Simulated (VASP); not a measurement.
System: wurtzite CdSe, space group P6_3mc (No. 186), 4 atoms in the cell; a = 4.300 Å, c = 7.020 Å (hexagonal axes). Starting point: PBE, VASP PAW PBE potentials, release 64 (Cd_GW, Se_GW), no spin polarisation, no spin-orbit coupling, 4×4×2 k mesh, 500 eV cutoff, Gaussian smearing of 0.01 eV (VASP 6.6.1). Many-body step: G0W0 with GW iterations 1, cutoff of the response function 120 eV, frequency points 50 and empty bands 335.

In PBE the smallest gap over these k points is 0.69 eV, with direct gaps of 0.69 eV at Γ, 2.70 eV at A and 4.05 eV at M.

> What does G0W0 give?

Over the k points that were corrected, the smallest gap goes from 0.69 eV in PBE (direct at Γ) to 1.36 eV in G0W0 (direct at Γ), a change of +0.67 eV (+98 %). Counted from the valence top, the lowest empty level moves by +0.67 eV at Γ, +0.73 eV at A and +0.71 eV at M; over the 8 points that were corrected the shifts run from +0.65 to +0.86 eV: a spread of 0.21 eV on a mean of 0.73 eV, so one scissor shift describes this level only roughly. At M two empty levels change order: the one that is lowest in PBE moves by +0.76 eV. The top filled level also moves against the valence top, by −0.08 eV at (0.25, 0.25, 0.00). Down to 2.6 eV under the top, the filled levels drop by about 0.05 eV more for each eV of depth, so the valence band is stretched by about 5 %.

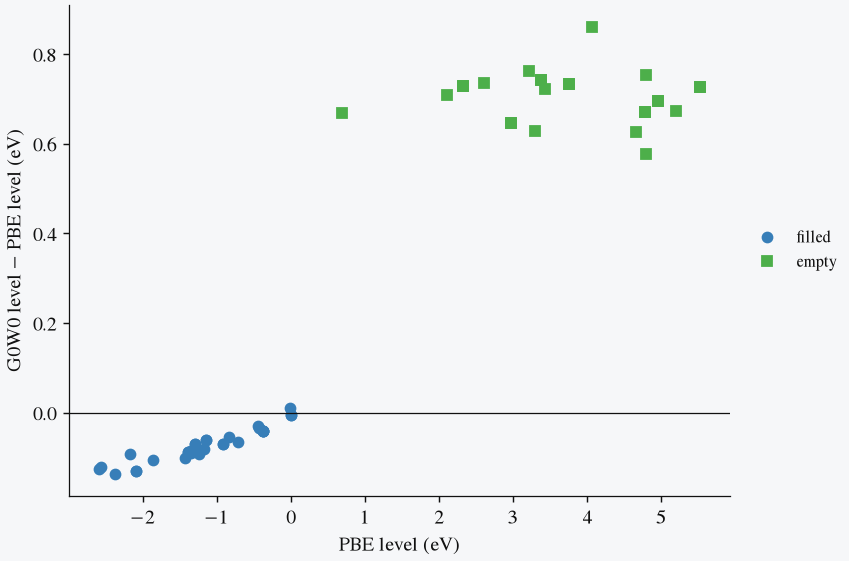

Change of each level from PBE to G0W0 against its PBE energy, both sets counted from their own valence top.

| k point | PBE direct gap (eV) | G0W0 direct gap (eV) |
| --- | --- | --- |
| Γ | 0.69 | 1.35 |
| A | 2.70 | 3.47 |
| M | 4.05 | 4.82 |

The k mesh is coarse (spacing up to 0.45 Å⁻¹), so the values aren't converged. Bands, screening cutoff and mesh are small and nothing is extrapolated, so the quasiparticle values aren't converged. Spin-orbit coupling is left out, which matters for Se.

The VASP run behind this (4 atoms in its input) took 4.4 min of wall time on 4 MPI ranks of Intel Xeon 6975P-C (Granite Rapids). Launch command: `mpirun -np 4 vasp_std > vasp.out`. The host was shared, so the time is rough.
